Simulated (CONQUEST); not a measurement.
ScBi: density-of-states run

System: ScBi (Fm-3m, 4 atoms in the cell).
Method: Kohn-Sham DFT of a periodic cell, PBE, PseudoDojo NC LDA, no spin polarisation (CONQUEST 1.3).

The structure derives from a Materials Project entry.

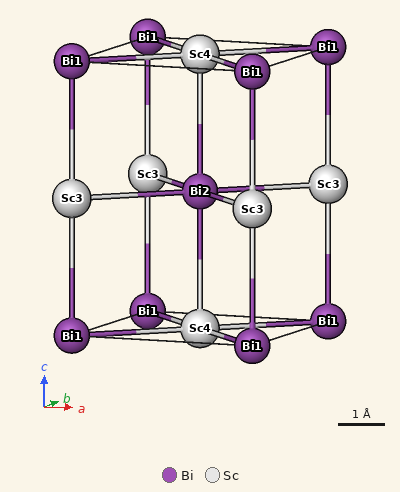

Figure 1. The structure (ball-and-stick view of the cell of the calculation, seen slightly off an axis; atoms are numbered from 1 in the order of the input).

## Input file
```
IO.Title ScBi
IO.Coordinates coords.dat
IO.FractionalAtomicCoords T
IO.Iprint 2
IO.Iprint_init 1
General.NumberOfSpecies 2
General.PseudopotentialType hamann
General.DistanceUnits A
General.FunctionalType 101
General.DifferentFunctional T
AtomMove.TypeOfRun static
AtomMove.FullStress T
Grid.GridCutoff 120
DM.SolutionMethod diagon
Diag.MPMesh T
Diag.GammaCentred T
Diag.MPMeshX 5
Diag.MPMeshY 5
Diag.MPMeshZ 3
Diag.kT 0.00367493
minE.SCTolerance 1e-6
SC.MaxIters 100
IO.AtomChargeOutput T
IO.writeDOS T
IO.write_proj_DOS T
%block ChemicalSpeciesLabel
1 208.980 Bi
2 44.960 Sc
%endblock
```

Command:
```bash
Conquest, then PostProcessCQ with the Process lines added to Conquest_input
```

## What the program printed
```
Simulation cell dimensions:     4.2597 A  x     4.2597 A  x     6.0242 A

      Atomic coordinates (A )
         Atom         X         Y         Z  Species
            1    0.0000    0.0000    0.0000        1
            2    4.0249    4.0249    5.6920        1
            3    0.0000    0.0000    5.6920        2
            4    4.0249    4.0249    0.0000        2

         Monkhorst-Pack mesh:   5 x   5 x   3 gamma-centred
        This calculation includes non-local pseudopotentials,
         with a maximum core radius of      8.02338350

    Job title: ScBi
    Job to be run: static calculation

    Ground state search:
      Support functions represented with PAO basis
      1:1 PAO to SF mapping
      Non-spin-polarised electrons
      Solving for the K matrix using diagonalisation
      Using Fermi-Dirac smearing

    Integration grid size:     40 x   40 x   60

    Integration grid spacing:  0.106 A  x 0.106 A  x 0.100 A

    Number of species:  2
    --------------------------------------------------------
    |   #  mass (au)  Charge (e)  SF Rad (A )  NSF  Label  |
    --------------------------------------------------------
    |   1    208.980      15.000        4.047   18  Bi     |
    |   2     44.960      11.000        4.366   19  Sc     |
    --------------------------------------------------------
          SCF tolerance:                 0.00000100
          SCF iterations:               100

    The functional used will be GGA PBE96

           radial cut-off to be used is taken to be max PAO cut-off radius for this species:    7.361971

           greatest ang. mom. for making density from PAOs:  2

           radial cut-off to be used is taken to be max PAO cut-off radius for this species:    8.023384

           greatest ang. mom. for making density from PAOs:  2
    Minimum blocs/proc is     1500. Maximum blocs/proc is     1500
    set_atom_dens: In set_atomic_density, electrons :      52.000000000000
 matrix_size & matrix_size_padH =           74          74

    Screened ion int: energy:    -195.640292283237 Ha

    new_SC_potl: Starting.  Tolerance:  0.10000E-05

    PulayMixSC: Starting Pulay mixing, A_up =  0.500 A_dn =  0.500
    PulayMixSC: Spin non-polarised calculation.
          Harris-Foulkes Energy            :      -261.306583664018092 Ha
          GroundState Energy (E-(1/2)TS)   :      -261.307114569160490 Ha
          Free Energy (E-TS)               :      -261.307645474302888 Ha
          DFT Total Energy                 :      -261.291274759401347 Ha
          Total number of electrons        :        51.999999999998401
    PulayMixSC: Pulay iteration     1 residual:              0.13426E-02
          Harris-Foulkes Energy            :      -261.304664629377726 Ha
          GroundState Energy (E-(1/2)TS)   :      -261.305319844867029 Ha
          Free Energy (E-TS)               :      -261.305975060356332 Ha
          DFT Total Energy                 :      -261.294213601293848 Ha
          Total number of electrons        :        52.000048097075883
    PulayMixSC: Pulay iteration     2 residual:              0.95658E-03
          Harris-Foulkes Energy            :      -261.302660755290617 Ha
          GroundState Energy (E-(1/2)TS)   :      -261.303228164388486 Ha
          Free Energy (E-TS)               :      -261.303795573486298 Ha
          DFT Total Energy                 :      -261.301819609202767 Ha
          Total number of electrons        :        52.000064136128515
    PulayMixSC: Pulay iteration     3 residual:              0.40037E-03
          Harris-Foulkes Energy            :      -261.302631700492952 Ha
          GroundState Energy (E-(1/2)TS)   :      -261.303217831150846 Ha
          Free Energy (E-TS)               :      -261.303803961808740 Ha
          DFT Total Energy                 :      -261.302519852318426 Ha
          Total number of electrons        :        52.000091618220985
    PulayMixSC: Pulay iteration     4 residual:              0.98445E-04
          Harris-Foulkes Energy            :      -261.302614143790095 Ha
          GroundState Energy (E-(1/2)TS)   :      -261.303193838469667 Ha
          Free Energy (E-TS)               :      -261.303773533149183 Ha
          DFT Total Energy                 :      -261.302613112102563 Ha
          Total number of electrons        :        52.000095348479512
    PulayMixSC: Pulay iteration     5 residual:              0.84225E-05
          Harris-Foulkes Energy            :      -261.302612529961095 Ha
          GroundState Energy (E-(1/2)TS)   :      -261.303192886440172 Ha
          Free Energy (E-TS)               :      -261.303773242919306 Ha
          DFT Total Energy                 :      -261.302612381420033 Ha
          Total number of electrons        :        52.000093896199203
    PulayMixSC: Pulay iteration     6 residual:              0.29247E-05
          Harris-Foulkes Energy            :      -261.302612937464005 Ha
          GroundState Energy (E-(1/2)TS)   :      -261.303193089554554 Ha
          Free Energy (E-TS)               :      -261.303773241645047 Ha
          DFT Total Energy                 :      -261.302612937530171 Ha
          Total number of electrons        :        52.000093756055868
    PulayMixSC: Pulay iteration     7 residual:              0.11196E-06
    PulayMixSC: Reached SCF tolerance of  0.11196E-06 after      7 iterations
      | Number of electrons      =        52.000094
      |* band energy as 2Tr[K.H] =       -48.252757510352680 Ha
      |  screened ion-ion energy =      -195.640292283237159 Ha
      |  Ha correction           =         0.574812444071935 Ha
      |  XC correction           =       -17.984374577330684 Ha
      | GS Energy as E-(1/2)TS   =      -261.303193089554554 Ha
      | Free Energy as E-TS      =      -261.303773241645047 Ha
      |* Harris-Foulkes energy   =      -261.302612937464005 Ha
      |* DFT total energy        =      -261.302612937530171 Ha
      |  estimated accuracy      =         0.000000000066166 Ha
    get_E_and_F: Change in energy during last step of electronic optimisation: -0.40750E-06

    BIBLIOGRAPHY: Please consider citing the following references in the conquest.bib file

    CONQUEST:         Bowler2002pt, Miyazaki2004, Nakata2020
    Basis:            Bowler2019
    DM:               Bowler:2006xr
    Pseudopotentials: Hamann2013, Bowler2019
    XC functional:    Perdew1996

    Warnings written to file Conquest_warnings; please check
```

## File coords.dat
```
    4.2597488780     0.0000000000     0.0000000000
    0.0000000000     4.2597488780     0.0000000000
    0.0000000000     0.0000000000     6.0241946360
4
  0.0000000000   0.0000000000   0.0000000000 1 T T T
  0.5000000000   0.5000000000   0.5000000000 1 T T T
  0.0000000000   0.0000000000   0.5000000000 2 T T T
  0.5000000000   0.5000000000   0.0000000000 2 T T T
```

## File PostProcessCQ.log
```
CONQUEST charge density conversion and STM image simulation

D. R. Bowler (UCL) and A. Nakata (NIMS)

  Creating projected density of states (pDOS); also generating DOS

  Calculating density of states (DOS)
    Reading k-points from eigenvalues file, not setting from input file
    Fermi level:     -0.18255 Ha   (=    -4.968 eV)
  Reading bands between   -0.100E+13Ha and    0.100E+13Ha
  Bands     1 to    74 were written out by CONQUEST
  DOS lower limit set by user:     -0.78260 Ha
  DOS upper limit set by user:      0.21740 Ha
  Sigma set by user:     0.005000 Ha
  Dividing DOS into   301 bins of width     0.003467 Ha
 iDOS_low is    18.000000021600069
  DOS between      -0.803 Ha and Ef integrates to       16.000 electrons
  DOS between      -0.803 Ha and       0.237 Ha integrates to       51.556 electrons

  Calculating projected density of states (DOS)
    Resolving in l
    Producing pDOS for all atoms in cell
  Opening block file: hilbert_make_blk.dat
  Original run on        1 processors
  Results of integrating pDOS between      -0.803 and       0.237 Ha (electrons per atom).
       Atom       Total        l=0        l=1        l=2
          1       5.267      1.734      3.407      0.126
          2       5.267      1.734      3.407      0.126
          3       2.733      0.361      0.586      1.786
          4       2.733      0.361      0.586      1.786
  Integrated pDOS:      16.000 electrons
```

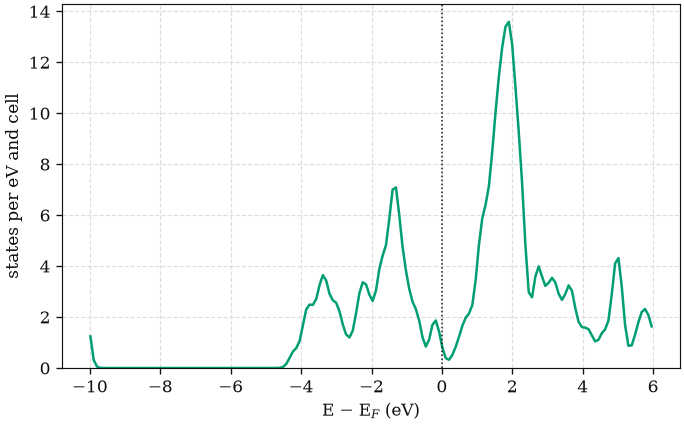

Figure 2. Density of states from the levels on the mesh of the run, whose fine structure reflects that mesh, with energies from the Fermi level of the run. At the top of the window the curve may fall because the computed bands end.

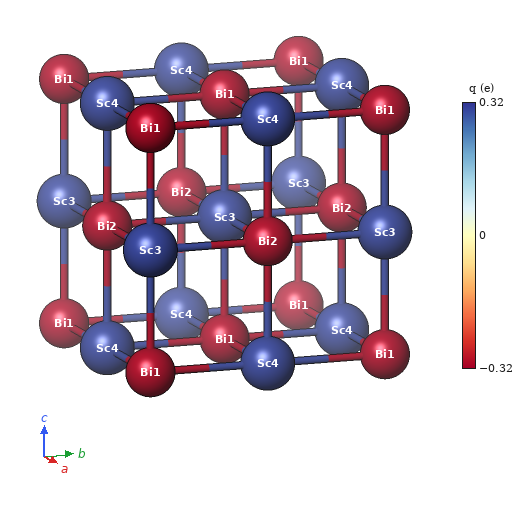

Figure 3. Mulliken charges, as the colour of each atom (ball-and-stick view of the cell 2 times as large as that of the calculation, set on its symmetry axes, seen slightly off an axis; atoms are numbered from 1 in the order of the input). By element: Bi −0.30 and Sc +0.30 e.

## Results in brief

| quantity | value |
| --- | --- |
| outcome | converged |
| space group (tolerance 0.01 Å) | Fm-3m (225) |
| electrons treated | 52 |
| free energy | −7110.4379 eV |
| Fermi energy of the self-consistent step | −4.968 eV |
| gap on the k-point mesh | none (metallic) |
| hardware | 1 thread of Intel Xeon (Granite Rapids), 64 GiB of memory available, shared host |
| wall time | 26 s |
| peak memory | 0.65 GiB |

## Remarks

Further notes kept with the run: read_and_write: Functional in input file differs to pseudopotential but proceeding: 101 -1012. Points of doubt noted for this run: output prints bohr positions as angstrom; potential of other functional. Spin–orbit coupling is left out, which matters for Bi.
